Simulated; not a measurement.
**A point defect in TiO2: densities and their changes**

Supercell: a = 8.66 Å, b = 8.66 Å, c = 8.66 Å, α = 117.15°, β = 101.20°, γ = 110.45°.

Method: DFT PBE, scalar-relativistic, plane waves, PAW.

Core electrons are frozen (PAW), so the maps are meaningful between the atoms, not at the nuclei.

Part 1: The defect

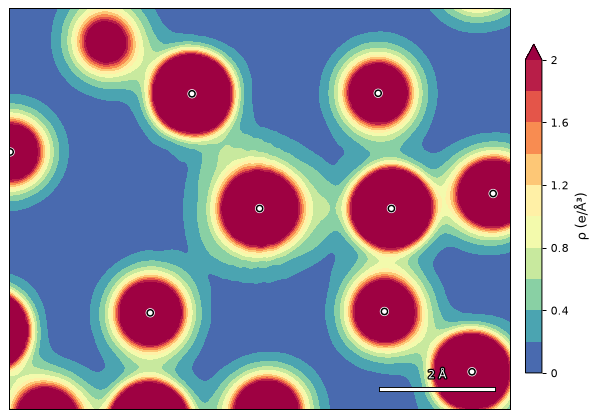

A point defect in TiO2, in a 48-site supercell (relaxed): valence pseudo-density, on a plane through the defect site (centre) and two of its neighbours; periodic copies of the defect may show near the edges. Circles mark nuclei.

Host space group Pbcn; k mesh 2×2×2, Gaussian smearing of 0.05 eV; spin-polarised. Periodic copies of the defect are only 8.7 Å apart, so its states may overlap. The defect started at one place with small seeded moments; other sites and spin states weren't tried.

> Which defect is it: interstitial Li, interstitial H or Se on an oxygen site?

Se on an oxygen site: the site holds an atom whose density differs from that of its host twins. Counted by group, the number of valence electrons is unchanged (the map also holds the semicore shells that the PAW files keep).

Part 2: States near the Fermi level

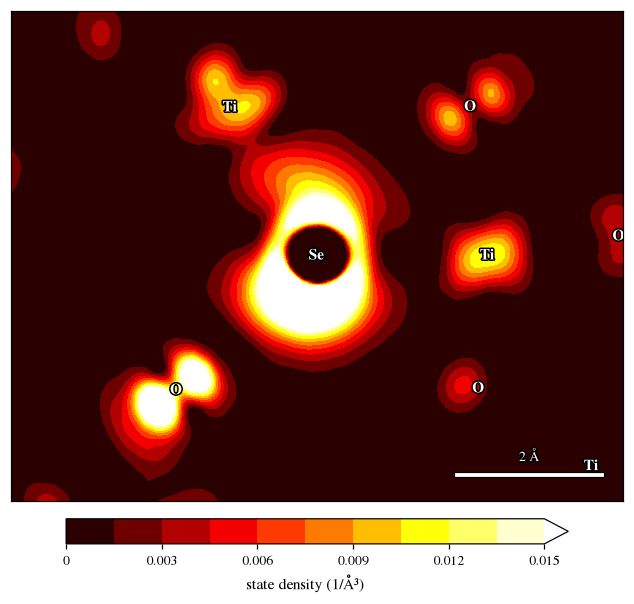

Se on an oxygen site in TiO2 (48-site supercell, relaxed). Density of the Kohn–Sham states between −0.90 and −0.72 eV from the Fermi level (set midway between the highest filled and lowest empty level), scaled to one electron: a map on a plane through the defect site (centre) and two of its neighbours; periodic copies of the defect may show near the edges.

> Is this a localised defect state, and where does it sit?

The summed density of these states is localised: about 75 % of it stands above the even share that like atoms far from the site hold, and about 45 % lies on the four atoms within 2.4 Å of the site, out of 48. The largest shares are on the Se atom at the site (40 %) and one O atom 2.7 Å from the site (15 %).
- Shares are sums over atomic cells sized by the Bader volumes.
- Projected on a minimal set of atomic orbitals, a measure other than the cells, its character is Se 4p (40 %), O 2p (35 %) and Ti 3d (20 %).
- The window holds 2 spin-orbitals, filled.
- The perfect supercell's gap on this k mesh is 2.5 eV (semilocal functionals narrow gaps, and a coarse mesh can miss the band edges).

Part 3: Another window

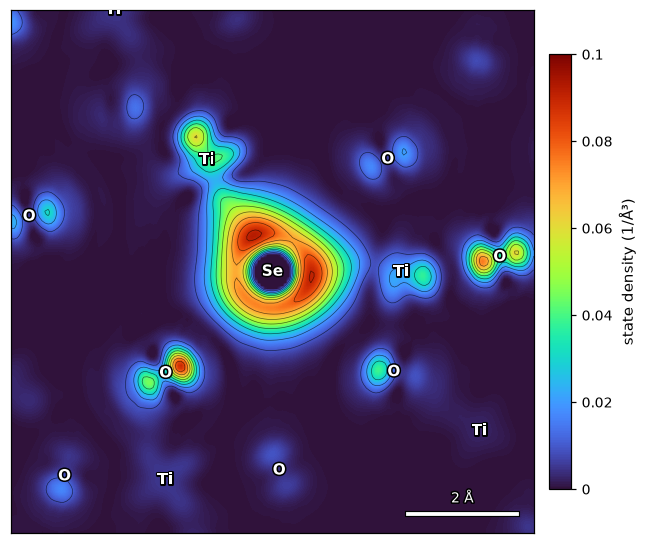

Se on an oxygen site in TiO2 (48-site supercell, relaxed). Density of the Kohn–Sham states between −1.70 and −1.08 eV from the Fermi level (set midway between the highest filled and lowest empty level), scaled to one electron: a map on a plane through the defect site (centre) and two of its neighbours; periodic copies of the defect may show near the edges.

> Is this a localised defect state, and where does it sit?

The summed density of these states is localised: about 65 % of it stands above the even share that like atoms far from the site hold, and about 45 % lies on the four atoms within 2.4 Å of the site, out of 48. The largest shares are on the Se atom at the site (40 %).
Shares are sums over atomic cells sized by the Bader volumes.
Projected on a minimal set of atomic orbitals, a measure other than the cells, its character is O 2p (40 %), Se 4p (40 %) and Ti 3d (15 %).
The window holds 4 spin-orbitals, filled.
The perfect supercell's gap on this k mesh is 2.5 eV (semilocal functionals narrow gaps, and a coarse mesh can miss the band edges).

Part 4: Changing the charge

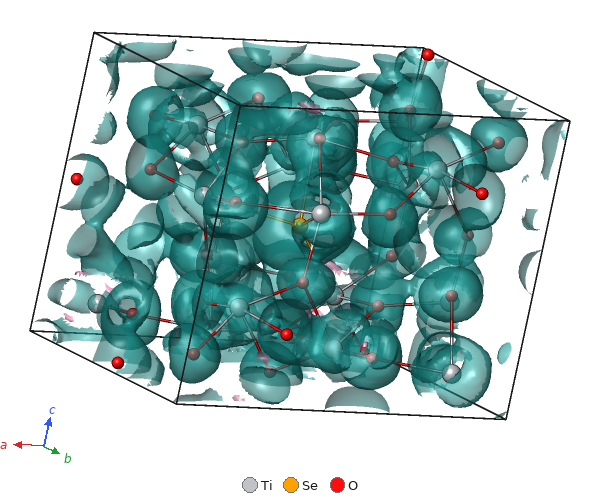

Se on an oxygen site in TiO2 (48-site supercell, charge −1 at the neutral defect's positions). Change of density from the neutral defect, for each electron added, positive where density is gained: teal surfaces at +0.002 and pink ones at −0.002 1/Å³, in the supercell (defect at the centre) seen at an oblique angle (the regions close to the nuclei are left out). Cores are masked to 1.0 Å (Ti), 0.8 Å (Se) and 0.6 Å (O).

Host space group Pbcn; k mesh 2×2×2, Gaussian smearing of 0.05 eV; spin-polarised; the charge is compensated by a uniform background, with no correction for the cell's size. The Se atom has relaxed 0.5 Å away from where it was put; distances are from its end position. Periodic copies of the defect are only 8.7 Å apart, so its states may overlap. The defect started at one place with small seeded moments; other sites and spin states weren't tried.

> Where does the charge come from or go?

The map is the change of the whole density, so it holds the host's screening as well as the carrier: under 10 % of it stands above the even share that like atoms far from the site hold, and about 10 % lies on the four atoms within 2.4 Å of the site, out of 48. Shares are sums over atomic cells sized by the Bader volumes. The moment goes from 0.0 to 0.9 μB; a value that isn't whole means levels partly filled under the smearing. The moment changes by about one μB, so the electron added is of one spin; this alone doesn't say whether it belongs to the defect or to a host band.

Run times: 4.1 min (neutral defect), 9.2 s (perfect supercell), 3.5 min (state densities) and 4.5 min (charged defect), on 4 threads of Intel(R) Xeon(R) Platinum 8259CL CPU @ 2.50GHz (Skylake/Cascade Lake) (shared host).
